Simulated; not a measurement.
Geometry relaxation of GdTiGe (part 2 of 2)

GdTiGe (6 atoms in the cell); DFT PBE, scalar-relativistic, plane waves, PAW, spin-polarised; cutoff 420 eV, 8×8×4 k-mesh, Gaussian smearing of 0.05 eV, collinear spins. The structure derives from an entry of the Crystallography Open Database. It belongs to a series of runs on one base structure; here: volume × 1.040.

Geometry of the input (Å; fractional positions):
```
4.1215  0.0000  0.0000
0.0000  4.1215  0.0000
0.0000  0.0000  7.9187
Gd 0.5000  0.0000  0.6552
Gd 0.0000  0.5000  0.3448
Ti 0.0000  0.0000  0.0000
Ti 0.5000  0.5000  0.0000
Ge 0.5000  0.0000  0.2355
Ge 0.0000  0.5000  0.7645
```

**Output, continued**
```
SCF iter   1: F=—  HF=-32257.866452 eV  |F-HF|=—  |Δ(HF+E_count)|=         —  Δρ=5.85e-5 (↑5.80e-5 ↓5.85e-5)  dr2=3.76e-7  dr2_m=4.26e-10  M=13.757 μB ∫|m|=16.356 μB  β_m=0.65  ethr=4.61e-8  ⟨swp⟩=3.6  Hψ=38628  notcnv=0
preconditioner: auto → Kerker (q_TF=auto, 2.542 Å⁻¹)  [metal: Δε(μ)=0.033 eV  Ē_g=14.155 eV  σ=0.050 eV  W_gap=0.34  n_scr=38 (ndim 8)  ℏωp=26.4 eV  f_vac=0.000  D(μ)=2.36/eV (n_scr^D=16)]
spin=Collinear: Kerker preconditioning applied to the charge; magnetization (m = ρ↑ − ρ↓) channel mixes plain (no charge-response kernel on spin).
SCF iter   2: F=—  HF=-32257.866545 eV  |F-HF|=—  |Δ(HF+E_count)|=   9.24e-5  Δρ=2.10e-5 (↑2.09e-5 ↓2.10e-5)  dr2=4.93e-8  dr2_m=7.70e-11  M=13.757 μB ∫|m|=16.356 μB  β_m=0.65  ethr=4.27e-10  ⟨swp⟩=2.0  Hψ=8594  notcnv=0
SCF iter   3: F=—  HF=-32258.433101 eV  |F-HF|=—  |Δ(HF+E_count)|=         —  Δρ=2.76e-2 (↑2.74e-2 ↓2.76e-2)  dr2=4.04e-3  dr2_m=9.33e-1  M=15.958 μB ∫|m|=16.057 μB  β_m=1.00  ethr=5.60e-11  ⟨swp⟩=1.7  Hψ=6154  notcnv=0
Mixer restart at iter 3: flushing history
SCF iter   4: F=—  HF=-32257.806818 eV  |F-HF|=—  |Δ(HF+E_count)|=   6.26e-1  Δρ=3.46e-3 (↑3.46e-3 ↓3.38e-3)  dr2=4.28e-4  dr2_m=1.43e-2  M=15.735 μB ∫|m|=15.897 μB  β_m=0.65  ethr=5.68e-5  ⟨swp⟩=3.4  Hψ=12960  notcnv=0  defer=16
SCF iter   5: F=—  HF=-32257.806227 eV  |F-HF|=—  |Δ(HF+E_count)|=   5.92e-4  Δρ=1.07e-3 (↑1.07e-3 ↓1.03e-3)  dr2=1.65e-4  dr2_m=1.33e-3  M=15.786 μB ∫|m|=15.954 μB  β_m=0.76  ethr=4.86e-7  ⟨swp⟩=2.2  Hψ=10317  notcnv=0  defer=25
SCF iter   6: F=—  HF=-32257.808729 eV  |F-HF|=—  |Δ(HF+E_count)|=         —  Δρ=6.83e-4 (↑6.14e-4 ↓6.83e-4)  dr2=2.42e-5  dr2_m=5.14e-4  M=15.842 μB ∫|m|=16.016 μB  ethr=1.88e-7  ⟨swp⟩=2.5  Hψ=10463  notcnv=0  defer=67
Mixer restart at iter 6: flushing history
SCF iter   7: F=—  HF=-32257.866558 eV  |F-HF|=—  |Δ(HF+E_count)|=         —  Δρ=2.09e-7 (↑2.09e-7 ↓2.07e-7)  dr2=5.01e-10  dr2_m=2.41e-11  M=13.757 μB ∫|m|=16.356 μB  β_m=0.76  ethr=5.60e-11  ⟨swp⟩=3.0  Hψ=14451  notcnv=0
SCF iter   8: F=—  HF=-32257.866574 eV  |F-HF|=—  |Δ(HF+E_count)|=   1.52e-5  Δρ=3.42e-7 (↑3.42e-7 ↓2.75e-7)  dr2=1.92e-10  dr2_m=9.53e-11  M=13.757 μB ∫|m|=16.356 μB  β_m=0.88  ethr=1.00e-12  ⟨swp⟩=2.6  Hψ=10847  notcnv=0
SCF iter   9: F=-32257.866574 eV  HF=-32257.866574 eV  |F-HF|=2.91e-11  |Δ(HF+E_count)|=  6.18e-10  Δρ=2.34e-7 (↑1.24e-7 ↓2.34e-7)  dr2=1.58e-10  dr2_m=2.19e-11  M=13.757 μB ∫|m|=16.356 μB  ethr=1.00e-12  ⟨swp⟩=7.2  Hψ=30652  notcnv=0
SCF 4 converged in 9 iterations: F = -32257.866574 eV  dr2 = 1.58e-10
relax step   4: F+E_penalty+E_count = -32257.86657355 eV  Δ(F+E_penalty+E_count) = +8.713e-6 eV  max|allowed force component| = 1.199e-3 eV/Å  Δτ_max = 0.0000 Å  P = -2.898 GPa  Ω = 134.514 Å³  fix = [volume]  reactions: volume -2.898 GPa  stress off target by 7.47e-4 GPa on what of the cell is left free  SCF on the basis re-selected at this cell (its energy is not comparable with the rows above)  (9 SCF iters)
```

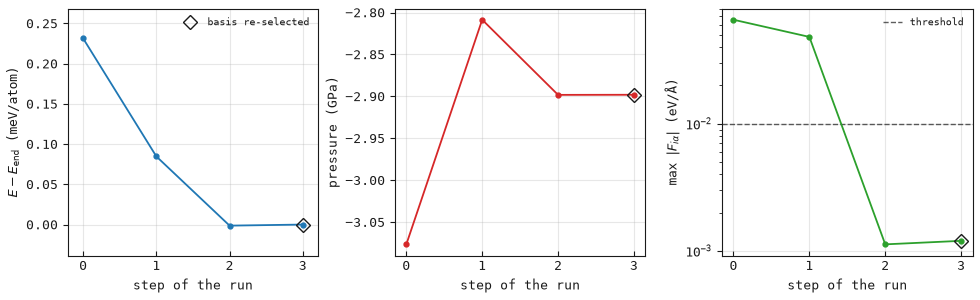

**Figure 1.** Progress of the relaxation, step by step (the first geometry is step 0 here and step 1 in the log). The largest moves relative to the cell, 0.013 Å, are those of Gd1 and Gd2. Largest moves by element: Gd 0.013 Å, Ge 0.010 Å. Ti stays in place. Distances before and after: Gd1–Ge5 3.323 → 3.351 Å, Ti3–Ge5 2.779 → 2.773 Å. The space group stays P4/nmm (No. 129). The energy falls by 0.2 meV per atom in 2 geometry steps. Largest force component: 0.066 eV/Å at the start, 0.0012 eV/Å at the end. The pressure goes from −3.08 to −2.90 GPa. A last SCF at the same geometry on a re-selected plane-wave basis shifts the energy by +0.0 meV per atom. (Atoms are counted from 1 in the order of the input.)

```
basis re-selected at this cell: Δ(F+E_penalty+E_count) = +8.713e-6 eV, ΔP = +0.000 GPa vs the last step (what re-selecting the basis moved, of the pressure what is left beyond the Pulay correction that the steps carried, after the strain that the cell walked since its last selection, with what the two solves' SCF thresholds leave and, on support functions, any second-order correction that the steps lacked; it is no measure of the basis error at this ecutwfc). This SCF's stress stands 7.47e-4 GPa from its target on what of the cell is left free (relax.cell.stress_tol is 1.00e-1 GPa) and its largest allowed force component is 1.20e-3 eV/Å (relax.f_tol is 1.00e-2 eV/Å): within both
SCF converged after 9 iterations
Magnetization: 13.7574 μB (50.8787 up, 37.1213 down)
Absolute magnetization: 16.3568 μB (∫|ρ↑−ρ↓|, with the PAW one-centre terms)
Spin contamination: 1.0732 ħ² per cell (⟨S²⟩ above its minimum at these occupations)
Per-site moments (μB) at R_I (Å): [(7.1247779588189495, 1.2531237764032463), (7.1247779588189495, 1.2531237764032463), (-0.48407055261887144, 1.143937262499417), (-0.48407055261887116, 1.143937262499417), (-0.03187261751263967, 1.143937262499417), (-0.03187261751264114, 1.143937262499417)]
Free energy (F): -32257.866574 eV
Harris-Foulkes:  -32257.866574 eV  (|F-HF|=2.91e-11)
Internal energy: -32257.863622 eV  (E = F + TS)
E sigma→0 (E₀):  -32257.865098 eV
Entropy (-TS):   -0.002951 eV (-0.492 meV/atom)
Fermi energy:    12.262401 eV
--- Per-component energies (eV) ---
  E_band       = -562.994011
  E_kinetic    = 1572.789173
  E_local      = -10307.670549  (includes V_loc(G=0)·N_el)
  E_nonlocal   = 1430.289375
  E_hartree    = 4398.818780
  E_xc         = -813.902044
  E_vxc        = -880.699830  (∫ρ·V_xc dr)
  E_paw        = -19033.548874  (= ΣΔE_a)
  E_vpaw       = -1175.341166  (= ΣTr[D̂ρ^β])
  E_aug_tail   = 0.000877  (compensation charges beyond the density's cutoff)
  E_ewald      = -9504.640360
  E_smearing   = -0.002951  (= −TS)
  E_closure    = 0.000000  (closes the sum)
  Σ components = -32257.866574   (vs F -32257.866574, Δ=0.00e0)
--- Forces (eV/Å), atoms counted from 1 ---
  atom   1  Gd     0.00000000     0.00000000    -0.00119928
  atom   2  Gd     0.00000000     0.00000000     0.00119928
  atom   3  Ti     0.00000000     0.00000000    -0.00000000
  atom   4  Ti     0.00000000     0.00000000     0.00000000
  atom   5  Ge     0.00000000     0.00000000    -0.00060160
  atom   6  Ge     0.00000000     0.00000000     0.00060160
  max |Σ_I F_I| component: 4.17e-17 eV/Å
--- Stress (GPa, compression-positive) ---
       -2.898457       0.000000       0.000000
        0.000000      -2.898457       0.000000
        0.000000       0.000000      -2.897336
  P = ⅓ Tr σ = -2.8981 GPa (-28.981 kbar)
--- Band table (eV; the first three rows and the last of 90) ---
  k-point 0 ↑: bands = ["-44.2645", "-44.1864", "-32.6405", "-32.6215", "-20.6223", "-20.6223", "-20.5585", "-20.4756", "-20.3231", "-20.3231", "-11.2291", "-11.2291", "-11.2282", "-11.2282", "-11.2266", "-11.2263", "-11.2262", "-11.2237", "-11.2210", "-11.2177", "-10.0977", "-10.0750", "-10.0750", "-9.9854", "-9.9854", "-9.9552", "3.1371", "4.0207", "7.7914", "7.8072", "7.8072", "7.8176", "7.8176", "7.8249", "7.8415", "7.8485", "7.8501", "7.8633", "7.8633", "7.8640", "7.8640", "7.8733", "8.2750", "10.0137", "10.8122", "10.8122", "11.1659", "11.4120", "12.0099", "12.0724", "12.2544", "12.2544", "12.8636", "13.6821", "13.6821", "13.9082", "14.5682", "14.7056", "15.0367", "15.0367", "15.2896", "15.5461", "15.6205"]
  k-point 1 ↑: bands = ["-44.2645", "-44.1864", "-32.6406", "-32.6214", "-20.6223", "-20.6223", "-20.5585", "-20.4756", "-20.3231", "-20.3231", "-11.2298", "-11.2298", "-11.2274", "-11.2274", "-11.2266", "-11.2265", "-11.2263", "-11.2236", "-11.2210", "-11.2176", "-10.0949", "-10.0753", "-10.0753", "-9.9850", "-9.9850", "-9.9580", "3.2468", "3.8906", "7.7932", "7.8069", "7.8069", "7.8163", "7.8163", "7.8256", "7.8388", "7.8490", "7.8547", "7.8633", "7.8633", "7.8656", "7.8656", "7.8725", "8.3555", "9.5876", "10.8475", "10.8475", "11.2888", "11.5228", "12.0150", "12.1640", "12.1640", "12.4973", "12.5546", "13.8152", "13.8152", "14.1677", "14.6477", "14.7277", "14.7277", "14.9608", "15.2896", "15.6115", "15.8169"]
  k-point 2 ↑: bands = ["-44.2645", "-44.1864", "-32.6406", "-32.6214", "-20.6223", "-20.6223", "-20.5585", "-20.4756", "-20.3231", "-20.3231", "-11.2303", "-11.2303", "-11.2269", "-11.2269", "-11.2268", "-11.2265", "-11.2263", "-11.2236", "-11.2211", "-11.2175", "-10.0920", "-10.0757", "-10.0757", "-9.9847", "-9.9847", "-9.9609", "3.4474", "3.6693", "7.7952", "7.8067", "7.8067", "7.8150", "7.8150", "7.8262", "7.8358", "7.8517", "7.8525", "7.8636", "7.8636", "7.8669", "7.8669", "7.8718", "8.5420", "9.1277", "10.8866", "10.8866", "11.4880", "11.7403", "12.0202", "12.0731", "12.0731", "12.1205", "12.7639", "14.1286", "14.1286", "14.2766", "14.2766", "14.5964", "14.8247", "15.2895", "15.3086", "15.6703", "16.0172"]
  k-point 44 ↓: bands = ["-44.6689", "-44.6689", "-29.4720", "-29.4720", "-21.1283", "-21.1283", "-20.9503", "-20.9503", "-20.7416", "-20.7416", "-11.2359", "-11.2359", "-11.2344", "-11.2344", "-11.2324", "-11.2324", "-11.2244", "-11.2244", "-11.2187", "-11.2187", "-7.8864", "-7.8864", "-7.7284", "-7.7284", "-7.6584", "-7.6584", "4.4716", "4.4716", "9.1374", "9.1374", "10.4644", "10.4644", "10.8082", "10.8082", "11.6271", "11.6271", "11.8463", "11.8463", "13.0131", "13.0131", "13.0189", "13.0189", "13.0785", "13.0785", "13.0932", "13.0932", "13.0946", "13.0946", "13.1140", "13.1140", "13.1172", "13.1172", "13.2157", "13.2157", "13.8747", "13.8747", "14.3611", "14.3611", "15.4873", "15.4873", "17.2425", "17.2425", "17.6222"]
--- Relaxed structure (3 steps of the walk, 3 accepted, 1 SCFs on fresh bases) ---
  F+E_penalty+E_count = -32257.86657355 eV   max|allowed force component| = 1.199e-3 eV/Å   (the final SCF, on the basis selected at the relaxed cell)
  cell:  # Å, volume = 134.5143 Å³
    - [4.118710466135647, 9.682526100060532e-36, 0.0]
    - [9.682526100060532e-36, 4.118710466135647, 0.0]
    - [0.0, 0.0, 7.929504102384526]
  atoms:
    - { symbol: Gd, position: [0.5, 2.053503044835927e-37, 0.6567901315680744] }
    - { symbol: Gd, position: [-1.3842131635560709e-36, 0.5, 0.34320986843192536] }
    - { symbol: Ti, position: [-2.9357487974321065e-36, 6.845010149453097e-38, -3.651117704128696e-20] }
    - { symbol: Ti, position: [0.5, 0.5, -3.6511177041287306e-20] }
    - { symbol: Ge, position: [0.5, -3.4225050747265498e-37, 0.23422741545469458] }
    - { symbol: Ge, position: [3.0878601340866196e-36, 0.5, 0.7657725845453054] }
--- Löwdin populations: 6 sites ---
  site symbol       q [e]    m [muB]
     0     Gd     17.7281     7.5279
     1     Gd     17.7281     7.5279
     2     Ti     11.4294    -0.6143
     3     Ti     11.4294    -0.6143
     4     Ge     14.6790    -0.0417
     5     Ge     14.6790    -0.0417
  spilling = 0.003715 (of n_electrons = 88.000000)
```

**File populations.tsv**
```
# site	symbol	l	j	q_up	q_dn
# orbitals = lowdin
# n_electrons = 88.000000
# spilling = 0.003715
# projection_atom_Gd: [Kr 4d10] 4f7 5s2 5p6 5d1 6s2
0	Gd	0_5S	-	0.983799	0.986355
0	Gd	0_6S	-	0.282877	0.239407
0	Gd	1_5P	-	2.991780	2.981976
0	Gd	2_5D	-	1.375729	0.783533
0	Gd	3_4F	-	6.993833	0.108851
1	Gd	0_5S	-	0.983799	0.986355
1	Gd	0_6S	-	0.282877	0.239407
1	Gd	1_5P	-	2.991780	2.981976
1	Gd	2_5D	-	1.375729	0.783533
1	Gd	3_4F	-	6.993833	0.108851
2	Ti	0_3S	-	0.958545	0.957805
2	Ti	0_4S	-	0.308907	0.318797
2	Ti	1_3P	-	2.994114	2.994605
2	Ti	2_3D	-	1.145957	1.750621
3	Ti	0_3S	-	0.958545	0.957805
3	Ti	0_4S	-	0.308907	0.318797
3	Ti	1_3P	-	2.994114	2.994605
3	Ti	2_3D	-	1.145957	1.750621
4	Ge	0_4S	-	0.696129	0.705288
4	Ge	1_4P	-	1.624534	1.657211
4	Ge	2_3D	-	4.998025	4.997856
5	Ge	0_4S	-	0.696129	0.705288
5	Ge	1_4P	-	1.624534	1.657211
5	Ge	2_3D	-	4.998025	4.997856
```

**Trajectory as extended XYZ (Å, eV, eV/Å), 4 frames, from step=1 to step=4**
```
6
Lattice="4.1215 0.0000 0.0000 0.0000 4.1215 0.0000 0.0000 0.0000 7.9187" Properties=species:S:1:pos:R:3:forces:R:3 step=1 energy=-32257.86519 pressure_GPa=-3.08
Gd    2.0608    0.0000    5.1881    0.0000   0.0000   0.0657
Gd    0.0000    2.0608    2.7306    0.0000   0.0000  -0.0657
Ti    0.0000    0.0000    0.0000    0.0000   0.0000   0.0000
Ti    2.0608    2.0608    0.0000    0.0000   0.0000   0.0000
Ge    2.0608    0.0000    1.8651    0.0000   0.0000  -0.0538
Ge    0.0000    2.0608    6.0536    0.0000   0.0000   0.0538
6
Lattice="4.1204 0.0000 0.0000 0.0000 4.1204 0.0000 0.0000 0.0000 7.9232" Properties=species:S:1:pos:R:3:forces:R:3 step=2 energy=-32257.86607 pressure_GPa=-2.81
Gd    2.0602    0.0000    5.2121    0.0000   0.0000  -0.0481
Gd    0.0000    2.0602    2.7111    0.0000   0.0000   0.0481
Ti    0.0000    0.0000    0.0000    0.0000   0.0000   0.0000
Ti    2.0602    2.0602    0.0000    0.0000   0.0000   0.0000
Ge    2.0602    0.0000    1.8531    0.0000   0.0000   0.0167
Ge    0.0000    2.0602    6.0701    0.0000   0.0000  -0.0167
6
Lattice="4.1187 0.0000 0.0000 0.0000 4.1187 0.0000 0.0000 0.0000 7.9295" Properties=species:S:1:pos:R:3:forces:R:3 step=3 energy=-32257.86658 pressure_GPa=-2.90
Gd    2.0594    0.0000    5.2080    0.0000   0.0000  -0.0011
Gd    0.0000    2.0594    2.7215    0.0000   0.0000   0.0011
Ti    0.0000    0.0000    0.0000    0.0000   0.0000   0.0000
Ti    2.0594    2.0594    0.0000    0.0000   0.0000   0.0000
Ge    2.0594    0.0000    1.8573    0.0000   0.0000  -0.0006
Ge    0.0000    2.0594    6.0722    0.0000   0.0000   0.0006
6
Lattice="4.1187 0.0000 0.0000 0.0000 4.1187 0.0000 0.0000 0.0000 7.9295" Properties=species:S:1:pos:R:3:forces:R:3 step=4 energy=-32257.86657 pressure_GPa=-2.90
Gd    2.0594    0.0000    5.2080    0.0000   0.0000  -0.0012
Gd    0.0000    2.0594    2.7215    0.0000   0.0000   0.0012
Ti    0.0000    0.0000    0.0000    0.0000   0.0000   0.0000
Ti    2.0594    2.0594    0.0000    0.0000   0.0000   0.0000
Ge    2.0594    0.0000    1.8573    0.0000   0.0000  -0.0006
Ge    0.0000    2.0594    6.0722    0.0000   0.0000   0.0006
```

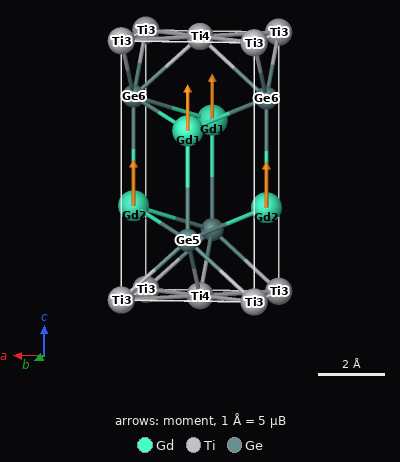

**Figure 2.** Magnetic moments of the sites as orange arrows (ball-and-stick view of the cell of the calculation, seen at an oblique angle; atoms are numbered from 1 in the order of the input); small moments hardly show. The run is collinear, so the axis drawn is arbitrary. Site moments: Gd1, Gd2 (7.12 μB); Ti3, Ti4 (−0.48 μB). They are counted near the atoms and needn't add up to the moment of the cell.

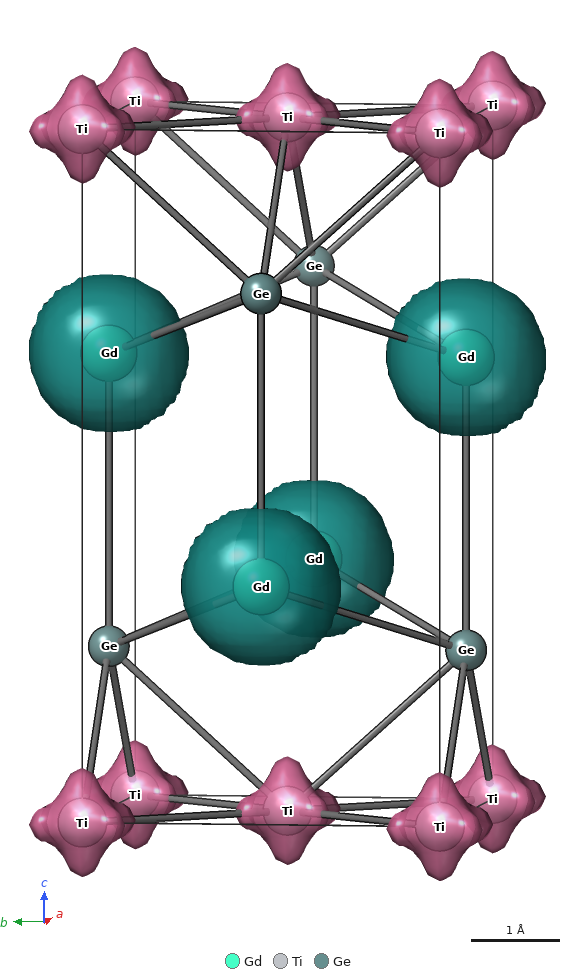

**Figure 3.** Isosurfaces of the spin density at +0.2 (teal) and −0.2 e/Å³ (pink), seen at an oblique angle. Sticks mark near contacts. The outline is the cell set on symmetry axes of the magnetic structure. The cell of the calculation (6 atoms) carries 13.8 μB net. The plotted fields are those of the smooth pseudo-waves, so they aren't physical inside the PAW spheres.

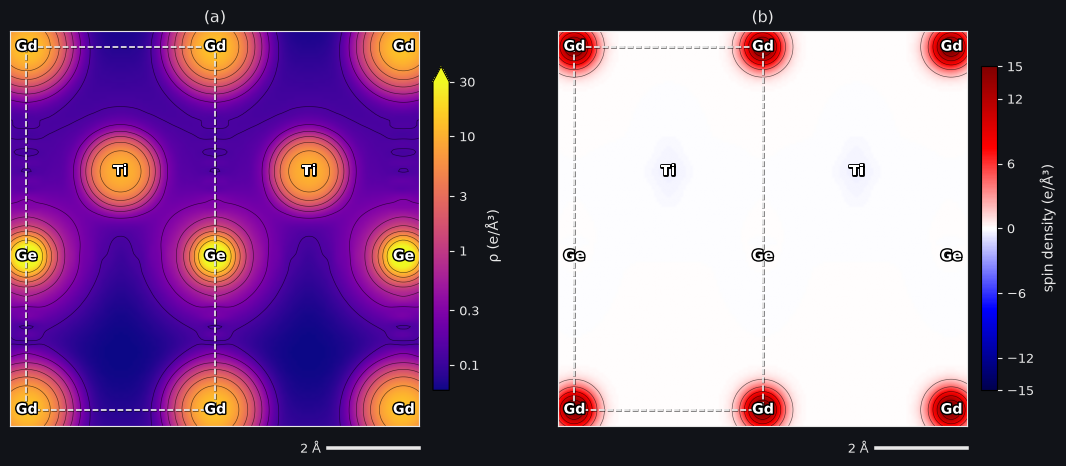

**Figure 4.** (a) valence electron density; (b) magnetisation density (up minus down) on the (010) plane of the conventional cell of the magnetic structure. Atoms in the plane: Gd, Ti and Ge. Ti–Ge (2.77 Å): ρ is about 0.25 e/Å³ halfway. Gd–Ge (3.35 Å): the density is about 0.16 e/Å³ at the midpoint, with its minimum of 0.12 e/Å³ about 1.5 Å from Gd. Away from the nuclei the density in this plane falls to 0.06 e/Å³ at its lowest. The cell of the calculation (6 atoms) carries 13.8 μB net.

Cost: the PBE fixed-volume relaxation behind this (6 atoms in its input) took 1.9 min of wall time on 4 threads of Intel Xeon Platinum 8259CL (Skylake/Cascade Lake), with a peak memory of 1.3 GiB. Launch command: `dft run input.yaml --threads 4 --pin off --max-ram 8192MiB --backend cpu --events-out ev --progress --plain --runs-dir out`. The host was shared with other jobs. The program was a development build.
